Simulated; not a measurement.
## In$_{16}$Se$_{24}$O: single-point calculation (part 2 of 2)

The same run, continued: In$_{16}$Se$_{24}$O (defect cell, 41 atoms in the cell); DFT PBE, scalar-relativistic, plane waves, PAW, spin-polarised; cutoff 420 eV, 2×1×1 k-mesh, Gaussian smearing of 0.05 eV, collinear spins. The structure derives from a Materials Project entry.

The program's output, continued:
```
  k-point 1 ↑: bands = ["-40.4036", "-40.3316", "-40.3209", "-40.1626", "-40.1614", "-39.6005", "-39.5962", "-39.5829", "-39.5809", "-39.5744", ... 104 levels left out ..., "-39.1537", "-39.1512", "-39.1502", "-39.1460", "-39.1240", "-39.1223", "-11.3029", "-7.1180", "-7.1063", "-7.1034", "-7.0835", "-7.0531", "-7.0412", "-7.0040", "-6.9869", "-6.9833", "-6.9741", "-6.9552", "-6.9352", "-6.9216", "-6.9005", "-6.8848", "-6.8729", "-6.8460", "-6.8347", "-6.8139", "-6.8090", "-6.8020", "-6.7842",
      "-6.7740", "-6.7668", "-6.7601", "-6.7546", "-6.7498", "-6.7423", "-6.7376", "-6.7260", "-6.7228", "-6.7193", "-6.7138", "-6.7134", "-6.7102", "-6.7085", "-6.7026", "-6.6981", "-6.6960", "-6.6935", "-6.6895", "-6.6854", "-6.6814", "-6.6795", "-6.6778", "-6.6710", "-6.6680", "-6.6628", "-6.6563", "-6.6550", "-6.6527", "-6.6493", "-6.6462", "-6.6395", "-6.6326", "-6.6299", "-6.6290", "-6.6191", "-6.6183", "-6.6164", "-6.6111", "-6.6036",
      "-6.6020", "-6.5995", "-6.5950", "-6.5755", "-6.5668", "-6.5626", "-6.5589", "-6.5527", "-6.5491", "-6.5463", "-6.5145", "-6.5053", "-6.4953", "-6.4878", "-6.4577", "-6.4509", "-6.4208", "-6.3871", "-5.4514", "-5.3914", "-5.0741", "-5.0540", "-5.0233", "-4.9849", "-4.8529", "-4.7721", "-4.5454", "-4.4996", "-4.4715", "-4.4623", "-4.4493", "-4.4288", "-4.4112", "-4.2641", "-4.2128", "-4.1189", "-4.0486", "-4.0267", "-4.0168", "-3.9458",
      "-3.8469", "-3.6164", "1.3274", "1.7105", "1.8026", "2.0894", "2.1041", "2.1171", "2.1332", "2.1765", "2.2159", "2.2414", "2.3254", "2.4680", "2.5429", "2.6477", "3.0641", "3.2045", "3.3220", "3.5186", "3.6330", "3.8685", "4.0174", "4.0982", "4.1336", "4.1589", "4.1844", "4.2282", "4.3219", "4.4522", "4.4695", "4.5328", "4.7343", "4.7633", "4.9377", "4.9883", "5.0112", "5.0302", "5.1189", "5.2270",
      "5.3229", "5.3390", "5.3918", "5.4072", "5.4608", "5.4863", "5.5454", "5.5589", "5.5944", "5.6053", "5.6550", "5.7191", "5.7659", "5.8486", "5.9546", "6.0599", "6.1010", "6.1403", "6.2109", "6.2612", "6.2750", "6.2975", "6.3392", "6.3604", "6.4586", "6.5501", "6.6248", "6.7081", "6.7535", "6.8372", "6.9285", "7.0532", "7.1240", "7.1386", "7.2443", "7.7041", "9.0186", "9.1381", "9.1889", "9.2783",
      "9.2931", "9.4707", "9.6544", "9.7240", "9.8389", "9.8555", "9.9390", "9.9932", "10.0454", "10.0860", "10.1247"]
  k-point 0 ↓: bands = ["-40.4036", "-40.3316", "-40.3209", "-40.1626", "-40.1614", "-39.6005", "-39.5962", "-39.5829", "-39.5809", "-39.5744", ... 104 levels left out ..., "-39.1537", "-39.1512", "-39.1502", "-39.1460", "-39.1240", "-39.1223", "-11.3033", "-7.1737", "-7.1553", "-7.1354", "-7.1165", "-7.1102", "-7.0140", "-7.0079", "-6.9952", "-6.9940", "-6.9726", "-6.9469", "-6.9063", "-6.8812", "-6.8705", "-6.8576", "-6.8398", "-6.8295", "-6.8181", "-6.8082", "-6.7993", "-6.7979", "-6.7957",
      "-6.7861", "-6.7717", "-6.7579", "-6.7549", "-6.7456", "-6.7381", "-6.7339", "-6.7315", "-6.7259", "-6.7211", "-6.7167", "-6.7108", "-6.7067", "-6.7036", "-6.6972", "-6.6961", "-6.6890", "-6.6871", "-6.6829", "-6.6783", "-6.6763", "-6.6742", "-6.6677", "-6.6638", "-6.6632", "-6.6595", "-6.6575", "-6.6562", "-6.6516", "-6.6471", "-6.6411", "-6.6394", "-6.6357", "-6.6323", "-6.6298", "-6.6263", "-6.6229", "-6.6164", "-6.6144", "-6.6098",
      "-6.5998", "-6.5946", "-6.5815", "-6.5746", "-6.5655", "-6.5566", "-6.5529", "-6.5456", "-6.5424", "-6.5420", "-6.5287", "-6.5115", "-6.4867", "-6.4843", "-6.4577", "-6.4472", "-6.4182", "-6.3853", "-5.7433", "-5.2976", "-5.2638", "-5.1392", "-4.8312", "-4.8061", "-4.7944", "-4.7244", "-4.7124", "-4.6847", "-4.6171", "-4.5449", "-4.3357", "-4.2461", "-4.2142", "-4.1982", "-4.1629", "-4.1248", "-4.0158", "-3.9771", "-3.9210", "-3.8892",
      "-3.8368", "-3.7617", "1.3824", "1.5404", "1.6100", "1.6914", "1.9438", "1.9707", "2.0312", "2.0651", "2.0981", "2.1661", "2.1898", "2.2824", "2.4521", "2.6872", "2.9974", "3.2148", "3.2664", "3.3790", "3.5034", "3.5231", "3.7897", "3.9051", "3.9661", "4.0296", "4.2254", "4.3617", "4.4721", "4.5303", "4.7272", "4.7915", "4.8643", "4.9659", "5.0339", "5.1195", "5.1329", "5.2048", "5.2181", "5.2982",
      "5.3138", "5.3338", "5.4597", "5.5227", "5.6039", "5.6769", "5.7706", "5.8144", "5.8764", "5.9010", "5.9437", "6.0216", "6.0775", "6.1931", "6.2219", "6.2763", "6.3525", "6.3772", "6.4089", "6.4621", "6.5185", "6.5670", "6.6031", "6.6748", "6.7172", "6.7908", "6.8156", "6.8701", "6.9099", "6.9785", "7.0016", "7.0274", "7.0652", "7.0813", "7.1889", "7.2972", "8.1415", "8.1630", "8.4319", "8.5799",
      "9.2739", "9.3078", "9.3830", "9.4456", "9.4705", "9.6678", "9.7185", "9.8451", "9.9612", "10.0956", "10.1652"]
  k-point 1 ↓: bands = ["-40.4036", "-40.3316", "-40.3209", "-40.1626", "-40.1614", "-39.6005", "-39.5962", "-39.5829", "-39.5809", "-39.5744", ... 104 levels left out ..., "-39.1537", "-39.1512", "-39.1502", "-39.1460", "-39.1240", "-39.1223", "-11.3029", "-7.1180", "-7.1063", "-7.1034", "-7.0835", "-7.0531", "-7.0412", "-7.0040", "-6.9869", "-6.9833", "-6.9741", "-6.9552", "-6.9352", "-6.9216", "-6.9005", "-6.8848", "-6.8729", "-6.8460", "-6.8347", "-6.8139", "-6.8090", "-6.8020", "-6.7842",
      "-6.7740", "-6.7668", "-6.7601", "-6.7546", "-6.7498", "-6.7423", "-6.7376", "-6.7260", "-6.7228", "-6.7193", "-6.7138", "-6.7134", "-6.7102", "-6.7085", "-6.7026", "-6.6981", "-6.6960", "-6.6935", "-6.6895", "-6.6854", "-6.6814", "-6.6795", "-6.6778", "-6.6710", "-6.6680", "-6.6628", "-6.6563", "-6.6550", "-6.6527", "-6.6493", "-6.6462", "-6.6395", "-6.6326", "-6.6299", "-6.6290", "-6.6191", "-6.6183", "-6.6164", "-6.6111", "-6.6036",
      "-6.6020", "-6.5995", "-6.5950", "-6.5755", "-6.5668", "-6.5626", "-6.5589", "-6.5527", "-6.5491", "-6.5463", "-6.5145", "-6.5053", "-6.4953", "-6.4878", "-6.4577", "-6.4509", "-6.4208", "-6.3871", "-5.4514", "-5.3914", "-5.0741", "-5.0540", "-5.0233", "-4.9849", "-4.8529", "-4.7721", "-4.5454", "-4.4996", "-4.4715", "-4.4623", "-4.4493", "-4.4288", "-4.4112", "-4.2641", "-4.2128", "-4.1189", "-4.0486", "-4.0267", "-4.0168", "-3.9458",
      "-3.8469", "-3.6164", "1.3274", "1.7105", "1.8026", "2.0894", "2.1041", "2.1171", "2.1332", "2.1765", "2.2159", "2.2414", "2.3254", "2.4680", "2.5429", "2.6477", "3.0641", "3.2045", "3.3220", "3.5186", "3.6330", "3.8685", "4.0174", "4.0982", "4.1336", "4.1589", "4.1844", "4.2282", "4.3219", "4.4522", "4.4695", "4.5328", "4.7343", "4.7633", "4.9377", "4.9883", "5.0112", "5.0302", "5.1189", "5.2270",
      "5.3229", "5.3390", "5.3918", "5.4072", "5.4608", "5.4863", "5.5454", "5.5589", "5.5944", "5.6053", "5.6550", "5.7191", "5.7659", "5.8486", "5.9546", "6.0599", "6.1010", "6.1403", "6.2109", "6.2612", "6.2750", "6.2975", "6.3392", "6.3604", "6.4586", "6.5501", "6.6248", "6.7081", "6.7535", "6.8372", "6.9285", "7.0532", "7.1240", "7.1386", "7.2443", "7.7041", "9.0187", "9.1381", "9.1889", "9.2783",
      "9.2931", "9.4707", "9.6544", "9.7240", "9.8389", "9.8555", "9.9390", "9.9932", "10.0454", "10.0860", "10.1247"]
--- Löwdin populations: 41 sites ---
  site symbol       q [e]    m [muB]
     0     In     12.6044    -0.0000
     1     In     12.6201    -0.0000
     2     In     12.6149     0.0000
     3     In     12.6044     0.0000
     4     In     12.6196     0.0000
     5     In     12.6128     0.0000
     6     In     12.6093    -0.0000
     7     In     12.6116    -0.0000
     8     In     12.6166    -0.0000
     9     In     12.4713     0.0000
    10     In     12.6527     0.0000
    11     In     12.6446     0.0000
    12     In     12.6179     0.0000
    13     In     12.6139     0.0000
    14     In     12.6056    -0.0000
    15     In     12.6150     0.0000
    16     Se     16.2636    -0.0000
    17     Se     16.2397     0.0000
    18     Se     16.2470     0.0000
    19     Se     16.2506     0.0000
    20     Se     16.2631    -0.0000
    21     Se     16.2399    -0.0000
    22     Se     16.2441    -0.0000
    23     Se     16.2560     0.0000
    24     Se     16.2062     0.0000
    25     Se     15.5640     0.0000
    26     Se     16.2031     0.0000
    27     Se     16.1917    -0.0000
    28     Se     16.2004     0.0000
    29     Se     16.2263     0.0000
    30     Se     16.1744     0.0000
    31     Se     16.1901     0.0000
    32     Se     16.1855     0.0000
    33     Se     16.1932    -0.0000
    34     Se     16.1852     0.0000
    35     Se     16.1870     0.0000
    36     Se     16.1887     0.0000
    37     Se     16.1890     0.0000
    38     Se     16.1463    -0.0000
    39     Se     16.1868     0.0000
    40      O      6.6739    -0.0000
  spilling = 0.001956 (of n_electrons = 598.000000)
--- Band densities, each state counted as filled ---
  window                                       electrons  max residual (eV)  cut levels
  e_range: [-0.82, -0.21]            3.000000 + 3.000000             3.1e-6           0
  e_range: [0.21, 0.82]              2.000000 + 2.000000             2.3e-6           0
```

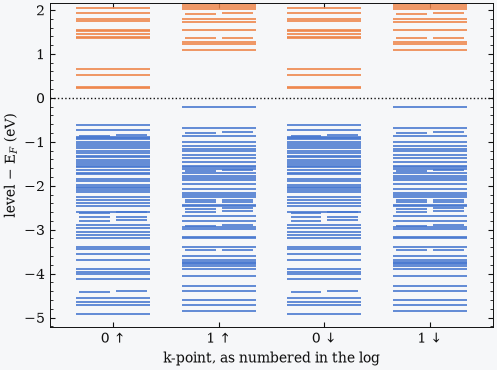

Fig. 1: Kohn–Sham levels near the Fermi level (dotted) at the few k-points that the log prints; levels within 0.02 eV of each other stand side by side. Among these points the highest filled and lowest empty levels are 0.44 eV apart, which is the gap on the mesh.

This output came from the following input.

Input:
```yaml
crystal:
  lattice:
    - [-3.97862, 6.888062, -1.0e-06]
    - [2.002539, 3.472365, 9.864078]
    - [11.923015, 6.888063, 0.0]
  atoms:
    - { symbol: In, position: [0.8210380399, 0.7882287885, 0.4788374975] }
    - { symbol: In, position: [0.5673661553, 0.8194987582, 0.2046252022] }
    - { symbol: In, position: [0.3178006805, 0.8095779205, 0.4573604464] }
    - { symbol: In, position: [0.0788193858, 0.7798091819, 0.2295733606] }
    - { symbol: In, position: [0.8227654009, 0.8092351993, 0.958196548] }
    - { symbol: In, position: [0.5646944252, 0.7973996751, 0.7246613696] }
    - { symbol: In, position: [0.3089274264, 0.8122213496, 0.9676050315] }
    - { symbol: In, position: [0.0725153321, 0.804001478, 0.7087371344] }
    - { symbol: In, position: [0.9544857037, 0.1889951145, 0.2889429444] }
    - { symbol: In, position: [0.7196879319, 0.2029598083, 0.0298723043] }
    - { symbol: In, position: [0.4539293722, 0.1986837004, 0.2945452447] }
    - { symbol: In, position: [0.203439588, 0.1863591003, 0.0374910221] }
    - { symbol: In, position: [0.9706071076, 0.1941605632, 0.7866985632] }
    - { symbol: In, position: [0.7122824141, 0.1941343432, 0.5387914575] }
    - { symbol: In, position: [0.4666985049, 0.203033558, 0.7840591208] }
    - { symbol: In, position: [0.2156065573, 0.1942535723, 0.5401838852] }
    - { symbol: Se, position: [-0.0267181074, 0.0049322747, -0.0175273512] }
    - { symbol: Se, position: [0.4617180224, 0.006683757, -0.0072612119] }
    - { symbol: Se, position: [-0.0502553413, -0.0059306398, 0.4941879638] }
    - { symbol: Se, position: [0.6897989431, 0.0297213772, 0.220329731] }
    - { symbol: Se, position: [0.4613328057, 0.0048388598, 0.4861304639] }
    - { symbol: Se, position: [0.1949334017, -0.0102231383, 0.2477775182] }
    - { symbol: Se, position: [0.6985493398, 0.0026798259, 0.7421921499] }
    - { symbol: Se, position: [0.2141648294, 0.0011723101, 0.7350390218] }
    - { symbol: Se, position: [0.9266951567, 0.3319025162, 0.0878256397] }
    - { symbol: Se, position: [0.341458745, 0.358660832, 0.1001694775] }
    - { symbol: Se, position: [0.9237085898, 0.3313182647, 0.585321638] }
    - { symbol: Se, position: [0.6736349397, 0.3332130177, 0.3359305708] }
    - { symbol: Se, position: [0.4248163864, 0.3377974698, 0.581235512] }
    - { symbol: Se, position: [0.1559091397, 0.3320413437, 0.3399134684] }
    - { symbol: Se, position: [0.6827068002, 0.3371784906, 0.8283517619] }
    - { symbol: Se, position: [0.1808751457, 0.3335454655, 0.8346559358] }
    - { symbol: Se, position: [0.8527161256, 0.6753230369, 0.1627660958] }
    - { symbol: Se, position: [0.3630991649, 0.665318952, 0.1687044308] }
    - { symbol: Se, position: [0.8529771993, 0.6587157799, 0.6785606478] }
    - { symbol: Se, position: [0.6058639638, 0.677833564, 0.4076724141] }
    - { symbol: Se, position: [0.3586276347, 0.6695949673, 0.6614246565] }
    - { symbol: Se, position: [0.108394537, 0.65281401, 0.4306833931] }
    - { symbol: Se, position: [0.6003068445, 0.6695434255, 0.9261090615] }
    - { symbol: Se, position: [0.1090801057, 0.6716421721, 0.9127926957] }
    - { symbol: O, position: [0.5221157044, 0.3717001514, 0.0268438061] }
magnetization:
  spin_polarized: true
basis:
  ecutwfc: 420
  fft_grid_basis: typed
kpoints:
  mp_grid: { grid: [2, 1, 1] }
hamiltonian:
  xc: pbe
  pseudopotentials: { kind: paw }
scf:
  occupations: { method: gaussian, width: 0.05 }
  n_extra_bands: 15
output:
  forces: true
  stress: false
  eigenvalues: true
  bader: false
  write_density: false
  volumetric_format: npy
  populations: true
  band_densities: [{ e_range: [-0.82, -0.21] }, { e_range: [0.21, 0.82] }]
  dos:
    e_range: [-30, 8]
    de: 0.02
    method: { smearing: { sigma: 0.03, scheme: gaussian } }
    projected: { site_lists: { In: [In], O: [O], Se: [Se] } }
checkpoint:
  read: start.run
  write: ck
  compress: false
  write_wavefunctions: false
  write_every: 100000
```

Launch command:
```bash
dft run input.yaml --threads 8 --pin off --max-ram 16384MiB --backend cpu --events-out ev --progress --plain --runs-dir out
```

Results in brief:

```csv
quantity,value
outcome,converged
electrons treated,598
free energy,−221407.8219 eV
Fermi energy,7.923 eV
gap on the k-point mesh,0.44 eV
net moment of the cell,0.00 μB
integrated absolute moment,0.00 μB
largest force (length of the vector),0.037 eV/Å
hardware,"8 threads of Arm Neoverse V2, 24 GiB of memory available, shared host"
wall time,84 s (CPU time 11 min)
peak memory,7.4 GiB
```

The program warns: no lower state was ruled out. The mesh needn't hold the band edges, so the true gap of this method can differ. The k-point mesh may be coarse for a cell of this size, so the results may not be converged.
